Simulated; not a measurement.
# Run report: CrSn₃S₈, geometry relaxation (part 1 of 2)

System: CrSn₃S₈ (defect cell, 12 atoms in the cell).
Method: DFT PBE, scalar-relativistic, plane waves, PAW, spin-polarised.

The structure derives from a Materials Project entry. It belongs to a series of runs on one base structure; here: Cr on a Sn site (a), charge +0, atoms relaxed at the host's cell, started again with a moment of 4 μB. Figures and captions count atoms from 1; the log counts them from 0 in places.

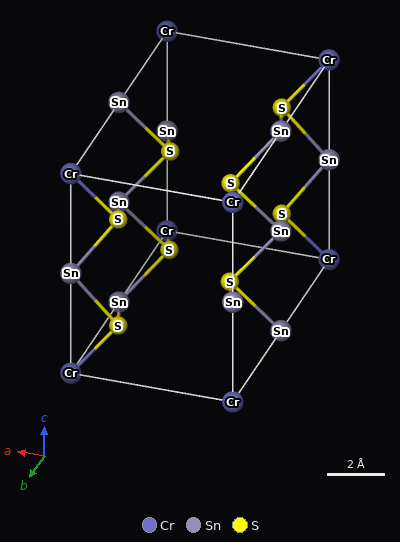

**Figure 1.** The input geometry (ball-and-stick view of the cell of the calculation, seen at an oblique angle).

### The input
```yaml
crystal:
  lattice:
    - [0.0, 0.0, 6.8276761428]
    - [7.406249828, 0.0, 0.0]
    - [-3.703124914, 6.4140004978, 0.0]
  atoms:
    - { symbol: Cr, position: [0.0, 0.0, 0.0], spin: 4.0 }
    - { symbol: Sn, position: [0.0, 0.0, 0.5] }
    - { symbol: Sn, position: [0.0, 0.5, 0.0] }
    - { symbol: Sn, position: [0.0, 0.5, 0.5] }
    - { symbol: S, position: [0.1994801929, 0.1561505016, 0.3123010032] }
    - { symbol: S, position: [0.1994801929, 0.1561505016, 0.8438494984] }
    - { symbol: S, position: [0.2169188856, 0.6666666667, 0.3333333333] }
    - { symbol: S, position: [0.1994801929, 0.6876989968, 0.8438494984] }
    - { symbol: S, position: [0.8005198071, 0.3123010032, 0.1561505016] }
    - { symbol: S, position: [0.7830811144, 0.3333333333, 0.6666666667] }
    - { symbol: S, position: [0.8005198071, 0.8438494984, 0.1561505016] }
    - { symbol: S, position: [0.8005198071, 0.8438494984, 0.6876989968] }
  host:
    lattice:
      - [3.703124914, 0.0, 0.0]
      - [-1.851562457, 3.2070002489, 0.0]
      - [0.0, 0.0, 6.8276761428]
    atoms:
      - { symbol: Sn, position: [0.0, 0.0, 0.0] }
      - { symbol: S, position: [0.3333333333, 0.6666666667, 0.2164499887] }
      - { symbol: S, position: [0.6666666667, 0.3333333333, 0.7835500113] }
basis:
  ecutwfc: 420
  xc_grid: 2
kpoints:
  mp_grid: { grid: [2, 2, 2], shift: [0.0, 0.0, 0.0] }
hamiltonian:
  xc: pbe
scf:
  occupations: { method: gaussian, width: 0.01 }
output:
  forces: true
  stress: false
  eigenvalues: true
  populations: true
  charged_corrections:
    defect_position: [0.0, 0.0, 0.0]
    epsilon: [[16.679, 0.0, 0.0], [0.0, 16.679, 0.0], [0.0, 0.0, 3.6595]]
  write_density: true
  write_potential: true
  elf: true
  volumetric_format: npy
magnetization:
  spin_polarized: true
relax:
  adjacent_minimum: "off"
  f_tol: 0.025
  max_steps: 45
```

Run on 4 threads of Intel Xeon @ 2.50GHz (Skylake/Cascade Lake), 189 GiB of memory available, shared host.

Launch command:
```bash
dft run input.yaml --threads 4 --pin off --max-ram 10240MiB --backend cpu --events-out ev --progress --plain --runs-dir out
```

### What the program printed
```
Engine: dft, x86_64-unknown-linux-gnu
Pseudopotentials: kind: paw
Pseudopotential: Cr, paw, valence charge 14, recommended cutoff 420 eV (normal), Cr.paw
Pseudopotential: Sn, paw, valence charge 14, recommended cutoff 420 eV (normal), Sn.paw
Pseudopotential: S, paw, valence charge 6, recommended cutoff 420 eV (normal), S.paw
Functional definition: PBE
  parameter kappa = 0.804
  parameter beta = 0.06672455060314922
  exchange = pbe_x(kappa = kappa, mu = beta*pi^2/3)
  correlation = pbe_c(beta = beta)
Crystal: 12 atoms, lattice volume = 324.340 Å³
Basis set: ecut = 420 eV, 6347 PW (Γ), exchange–correlation on 96×100×100 points (8 copies of the dense FFT grid, shifted against one another)
Bands: 66, of which v1, the nominal top of the filled ones, is band 52 counted from 1 (51 counted from 0)
Symmetry: 12 space group operations
Space group: P-3m1 (ITA 164), of the structure as read, at distance tolerance 6.9e-5 Å
Magnetic group: BNS 164.85 (UNI 1315), of the structure as read, at distance tolerance 6.9e-5 Å
k-points: 4 of 8
Non-local potential: Cr, projectors of the file, l = 0: 3, l = 1: 2, l = 2: 3, l = 3: 1
Non-local potential: Sn, projectors of the file, l = 0: 2, l = 1: 2, l = 2: 2, l = 3: 2
Non-local potential: S, projectors of the file, l = 0: 2, l = 1: 2, l = 2: 2
PAW form: soft (Blöchl's): semilocal exchange-correlation on the pseudo side does not see the compensation charge
PAW one-centre angular grid: Cr, 590 points (default); XC on 64 Gauss nodes
PAW one-centre angular grid: Sn, 590 points (default); XC on 64 Gauss nodes
PAW one-centre angular grid: S, 110 points (default); XC on 64 Gauss nodes
Initial density: superposition of atomic densities (chi_scale 0.1, normalization cell, long waves kept (reshape's long-wave potential 0.08 eV rms))
Starting moments: Σ|m| = 4 μB on 1 of 12 sites
Initial wavefunctions: pseudopotential atomic-orbital guess
Functional: x = pbe(κ = 0.804, μ = 0.2195149727645171), c = pbe(β = 0.06672455060314922)
SCF iter   1: F=—  HF=-28672.132763 eV  |F-HF|=—  |Δ(HF+E_count)|=         —  Δρ=2.45e-2 (↑2.45e-2 ↓1.93e-2)  dr2=6.95e0  dr2_m=4.22e-1  M=2.498 μB ∫|m|=3.719 μB  β_m=0.30  ethr=3.10e-3  ⟨swp⟩=6.9  Hψ=2115  notcnv=0  defer=4
Mixer restart at iter 1: flushing history
preconditioner: auto → Resta (q_TF=auto, 2.257 Å⁻¹)  ε∞=3.2  [insulator: Δε(μ)=0.023 eV  Ē_g=13.509 eV  σ=0.010 eV  W_gap=0.66  n_scr=70 (ndim 8)  ℏωp=20.2 eV  f_vac=0.162  D(μ)=19.84/eV (n_scr^D=198)  ε∞_Penn≈3.2]
spin=Collinear: Resta preconditioning applied to the charge; magnetization (m = ρ↑ − ρ↓) channel mixes plain (no charge-response kernel on spin).
SCF iter   2: F=—  HF=-28671.218794 eV  |F-HF|=—  |Δ(HF+E_count)|=   9.14e-1  Δρ=1.39e-2 (↑1.39e-2 ↓1.26e-2)  dr2=2.02e0  dr2_m=1.49e-1  M=2.750 μB ∫|m|=3.885 μB  β_m=0.42  ethr=3.10e-3  ⟨swp⟩=2.4  Hψ=769  notcnv=0  defer=66
preconditioner: auto → none  [metal: Δε(μ)=0.004 eV  Ē_g=13.602 eV  σ=0.010 eV  W_gap=0.20  n_scr=70 (ndim 8)  ℏωp=20.2 eV  f_vac=0.166  D(μ)=37.65/eV (n_scr^D=548)]
SCF iter   3: F=—  HF=-28671.508813 eV  |F-HF|=—  |Δ(HF+E_count)|=   2.90e-1  Δρ=1.50e-2 (↑1.50e-2 ↓1.03e-2)  dr2=3.99e0  dr2_m=1.17e-1  M=2.147 μB ∫|m|=3.790 μB  β_m=0.33  ethr=1.94e-3  ⟨swp⟩=3.0  Hψ=821  notcnv=0  defer=66
SCF iter   4: F=—  HF=-28670.978804 eV  |F-HF|=—  |Δ(HF+E_count)|=   5.30e-1  Δρ=6.07e-3 (↑6.07e-3 ↓4.88e-3)  dr2=2.68e-1  dr2_m=4.80e-2  M=2.000 μB ∫|m|=3.952 μB  β_m=0.50  ethr=1.94e-3  ⟨swp⟩=2.6  Hψ=728  notcnv=0  defer=57
SCF iter   5: F=—  HF=-28671.044004 eV  |F-HF|=—  |Δ(HF+E_count)|=         —  Δρ=3.61e-3 (↑2.79e-3 ↓3.61e-3)  dr2=3.74e-2  dr2_m=2.60e-2  M=2.000 μB ∫|m|=3.903 μB  β_m=0.50  ethr=2.58e-4  ⟨swp⟩=3.1  Hψ=798  notcnv=0  defer=57
Mixer restart at iter 5: flushing history
SCF iter   6: F=—  HF=-28671.059024 eV  |F-HF|=—  |Δ(HF+E_count)|=   1.50e-2  Δρ=5.78e-3 (↑5.78e-3 ↓1.86e-3)  dr2=9.87e-2  dr2_m=4.15e-2  M=2.000 μB ∫|m|=3.841 μB  β_m=0.54  ethr=3.60e-5  ⟨swp⟩=3.1  Hψ=1088  notcnv=0  defer=57
SCF iter   7: F=—  HF=-28671.066637 eV  |F-HF|=—  |Δ(HF+E_count)|=   7.61e-3  Δρ=4.41e-3 (↑4.41e-3 ↓1.95e-3)  dr2=2.06e-1  dr2_m=5.72e-3  M=2.000 μB ∫|m|=3.964 μB  β_m=0.40  ethr=3.60e-5  ⟨swp⟩=3.6  Hψ=1091  notcnv=0  defer=58
SCF iter   8: F=—  HF=-28671.056346 eV  |F-HF|=—  |Δ(HF+E_count)|=   1.03e-2  Δρ=1.09e-3 (↑1.09e-3 ↓5.78e-4)  dr2=2.36e-3  dr2_m=1.95e-3  M=2.000 μB ∫|m|=3.912 μB  β_m=0.39  ethr=3.60e-5  ⟨swp⟩=3.4  Hψ=1130  notcnv=0  defer=54
SCF iter   9: F=—  HF=-28671.056610 eV  |F-HF|=—  |Δ(HF+E_count)|=   2.64e-4  Δρ=2.71e-4 (↑2.71e-4 ↓1.85e-4)  dr2=1.29e-4  dr2_m=1.34e-4  M=2.000 μB ∫|m|=3.928 μB  β_m=0.48  ethr=2.27e-6  ⟨swp⟩=2.1  Hψ=802  notcnv=0  defer=54
SCF iter  10: F=—  HF=-28671.056767 eV  |F-HF|=—  |Δ(HF+E_count)|=   1.56e-4  Δρ=1.93e-4 (↑1.93e-4 ↓1.11e-4)  dr2=3.46e-5  dr2_m=6.17e-5  M=2.000 μB ∫|m|=3.933 μB  β_m=0.64  ethr=1.24e-7  ⟨swp⟩=2.0  Hψ=792  notcnv=0  defer=54
SCF iter  11: F=—  HF=-28671.056878 eV  |F-HF|=—  |Δ(HF+E_count)|=   1.11e-4  Δρ=1.32e-4 (↑1.32e-4 ↓4.01e-5)  dr2=2.59e-5  dr2_m=1.88e-5  M=2.000 μB ∫|m|=3.940 μB  β_m=0.82  ethr=3.33e-8  ⟨swp⟩=2.5  Hψ=1025  notcnv=0  defer=54
SCF iter  12: F=—  HF=-28671.056917 eV  |F-HF|=—  |Δ(HF+E_count)|=   3.99e-5  Δρ=7.46e-5 (↑7.46e-5 ↓4.35e-5)  dr2=7.79e-5  dr2_m=3.56e-6  M=2.000 μB ∫|m|=3.947 μB  β_m=0.65  ethr=2.50e-8  ⟨swp⟩=2.8  Hψ=1032  notcnv=0  defer=54
SCF iter  13: F=—  HF=-28671.056920 eV  |F-HF|=—  |Δ(HF+E_count)|=   2.68e-6  Δρ=2.08e-5 (↑2.08e-5 ↓1.05e-5)  dr2=4.63e-7  dr2_m=6.53e-7  M=2.000 μB ∫|m|=3.948 μB  β_m=0.72  ethr=2.50e-8  ⟨swp⟩=2.0  Hψ=937  notcnv=0  defer=54
SCF iter  14: F=-28671.056920 eV  HF=-28671.056921 eV  |F-HF|=7.49e-7  |Δ(HF+E_count)|=   1.06e-6  Δρ=1.44e-5 (↑1.44e-5 ↓4.70e-6)  dr2=1.06e-6  dr2_m=1.76e-7  M=2.000 μB ∫|m|=3.949 μB  ethr=4.45e-10  ⟨swp⟩=15.1  Hψ=4242  notcnv=0
SCF 1 converged in 14 iterations: F = -28671.056920 eV  dr2 = 1.06e-6
  greatest PAW one-centre occupation: 1.000 electrons in one spin orbital (limit 2), on the Cr atom at site 0 (counted from 0), in its partial waves of l = 0
relax step   1: F+E_penalty+E_count = -28671.05692046 eV  Δ(F+E_penalty+E_count) = +0.000e0 eV  max|allowed force component| = 1.984e-2 eV/Å  Δτ_max = 0.0000 Å  (14 SCF iters, dr2 threshold 1.56e-5 eV, accepted)
Initial density: handed on by an earlier stage of this run
Starting moments: Σ|m| = 4 μB on 1 of 12 sites; this step starts from the density that it was given
Initial wavefunctions: those handed on with the density
iter 1 solved again at ethr=3.76e-10 eV; its pass at ethr=3.10e-3 eV (dr2=3.91e-7 eV) is discarded
SCF iter   1: F=—  HF=-28671.056921 eV  |F-HF|=—  |Δ(HF+E_count)|=         —  Δρ=9.79e-6 (↑9.79e-6 ↓3.94e-6)  dr2=3.90e-7  dr2_m=1.04e-7  M=2.000 μB ∫|m|=3.949 μB  β_m=0.65  ethr=3.76e-10  ⟨swp⟩=1.0  Hψ=1280  notcnv=0
preconditioner: auto → Resta (q_TF=auto, 2.257 Å⁻¹)  ε∞=3.2  [insulator: Δε(μ)=0.016 eV  Ē_g=13.619 eV  σ=0.010 eV  W_gap=0.69  n_scr=70 (ndim 8)  ℏωp=20.2 eV  f_vac=0.187  D(μ)=16.27/eV (n_scr^D=150)  ε∞_Penn≈3.2]
spin=Collinear: Resta preconditioning applied to the charge; magnetization (m = ρ↑ − ρ↓) channel mixes plain (no charge-response kernel on spin).
SCF iter   2: F=—  HF=-28671.056921 eV  |F-HF|=—  |Δ(HF+E_count)|=   1.64e-7  Δρ=4.57e-6 (↑4.57e-6 ↓2.49e-6)  dr2=5.42e-8  dr2_m=2.45e-8  M=2.000 μB ∫|m|=3.949 μB  β_m=0.56  ethr=3.75e-10  ⟨swp⟩=2.0  Hψ=841  notcnv=0
SCF iter   3: F=—  HF=-28671.056921 eV  |F-HF|=—  |Δ(HF+E_count)|=   1.85e-8  Δρ=4.03e-6 (↑4.03e-6 ↓1.19e-6)  dr2=3.01e-8  dr2_m=1.72e-8  M=2.000 μB ∫|m|=3.949 μB  β_m=0.78  ethr=5.21e-11  ⟨swp⟩=2.0  Hψ=860  notcnv=0
SCF iter   4: F=-28671.056921 eV  HF=-28671.056921 eV  |F-HF|=1.73e-8  |Δ(HF+E_count)|=   2.43e-8  Δρ=1.37e-6 (↑1.37e-6 ↓5.54e-7)  dr2=1.84e-8  dr2_m=1.13e-9  M=2.000 μB ∫|m|=3.949 μB  ethr=2.89e-11  ⟨swp⟩=6.0  Hψ=3026  notcnv=0
SCF 2 converged in 4 iterations: F = -28671.056921 eV  dr2 = 1.84e-8
relax step   2: F+E_penalty+E_count = -28671.05692118 eV  Δ(F+E_penalty+E_count) = -7.185e-7 eV  max|allowed force component| = 1.959e-2 eV/Å  Δτ_max = 0.0000 Å  (4 SCF iters, accepted)
```

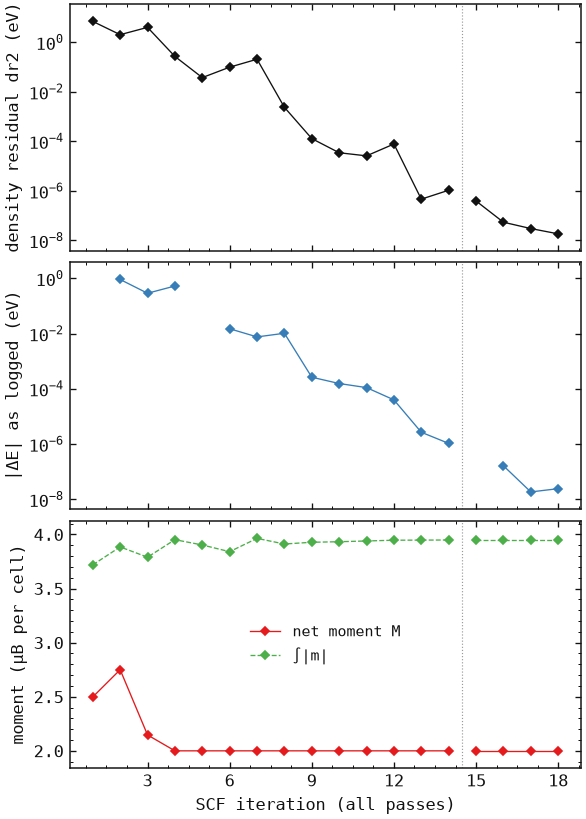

**Figure 2.** Convergence of the self-consistent field: density residual dr2, size of the energy change and magnetic moment against the SCF iteration. The dotted lines part the SCF passes of the relaxation: geometry steps, rejected trials and re-solves on a re-selected basis. The passes take 14 and 4 iterations. The net moment goes from 2.5 to 2.0 μB per cell.

```
SCF converged after 4 iterations
Magnetization: 2.0000 μB (53.0000 up, 51.0000 down)
Absolute magnetization: 3.9411 μB (∫|ρ↑−ρ↓|, with the PAW one-centre terms)
Spin contamination: 0.7207 ħ² per cell (⟨S²⟩ above its minimum at these occupations)
Per-site moments (μB) at R_I (Å): [(2.355659732996244, 0.9991880007453391), (0.023541109299325114, 1.0703296833388996), (0.023541109299325364, 1.0703296833388996), (0.023541109299324906, 1.0703296833388996), (-0.1142271902248633, 0.9991880007453393), (-0.1142271902248631, 0.9991880007453393), (0.05922356181616732, 1.0728616254144072), (-0.11422719022486338, 0.9991880007453391), (-0.11422719022486336, 0.9991880007453391), (0.05922356181616736, 1.0728616254144072), (-0.1142271902248632, 0.9991880007453391), (-0.11422719022486331, 0.9991880007453391)]
Free energy (F): -28671.056921 eV
Harris-Foulkes:  -28671.056921 eV  (|F-HF|=1.73e-8)
Internal energy: -28671.056104 eV  (E = F + TS)
E sigma→0 (E₀):  -28671.056513 eV
Entropy (-TS):   -0.000817 eV (-0.068 meV/atom)
Fermi energy:    3.976060 eV
--- Per-component energies (eV) ---
  E_band       = -910.191922
  E_kinetic    = 1747.464185
  E_local      = -9990.093372  (includes V_loc(G=0)·N_el)
  E_nonlocal   = 216.661417
  E_hartree    = 4819.701267
  E_xc         = -2053.396477
  E_vxc        = -1152.665659  (∫ρ·V_xc dr)
  E_paw        = -18423.735978  (= ΣΔE_a)
  E_vpaw       = -1370.956101  (= ΣTr[D̂ρ^β])
  E_aug_tail   = 0.000380  (compensation charges beyond the density's cutoff)
  E_ewald      = -4987.657527
  E_smearing   = -0.000817  (= −TS)
  E_closure    = -0.000000  (closes the sum)
  Σ components = -28671.056921   (vs F -28671.056921, Δ=0.00e0)
--- Forces (eV/Å), atoms counted from 1 ---
  atom   1  Cr     0.00000000     0.00000000     0.00000000
  atom   2  Sn    -0.00000000     0.00000000    -0.00000000
  atom   3  Sn    -0.00000000     0.00000000     0.00000000
  atom   4  Sn     0.00000000     0.00000000     0.00000000
  atom   5  S      0.00000000     0.00931133     0.00205163
  atom   6  S      0.00806385    -0.00465567     0.00205163
  atom   7  S      0.00000000     0.00000000     0.01959198
  atom   8  S     -0.00806385    -0.00465567     0.00205163
  atom   9  S      0.00806385     0.00465567    -0.00205163
  atom  10  S      0.00000000    -0.00000000    -0.01959198
  atom  11  S     -0.00806385     0.00465567    -0.00205163
  atom  12  S     -0.00000000    -0.00931133    -0.00205163
  max |Σ_I F_I| component: 3.90e-18 eV/Å
--- Band table (eV; the first three rows and the last of 8) ---
```

The PBE relaxation behind this (12 atoms in its input) needed 22 s (wall time) on 4 threads of Intel Xeon at 2.5 GHz (Skylake/Cascade Lake). The machine was shared, so the time is rough. The program was a development build.
